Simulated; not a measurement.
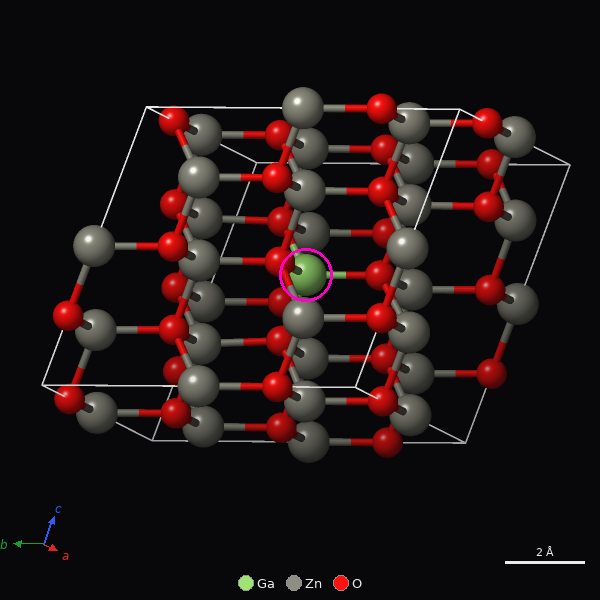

View from a general direction, drawn as a ball-and-stick model. The supercell is outlined; an atom on or near a face, edge or corner is repeated at each equivalent position. The host is ZnO, in a cell of 32 sites, and the cell carries a charge of +1. A ring marks the defect's site.

Q: Where does the cell differ from the host, and how?

A: Gallium on a zinc site (a substitutional impurity). It is bonded to four O in a tetrahedral arrangement at about 1.9 Å.

The atoms were relaxed in the host's cell with the program, DFT PBE, scalar-relativistic, plane waves, PAW.

Timing: the PBE relaxation behind this (32 atoms in its input) took 20 s on 4 threads of Arm Neoverse V1, with a peak memory of 1.3 GiB. The machine was shared, and the program was a development build.
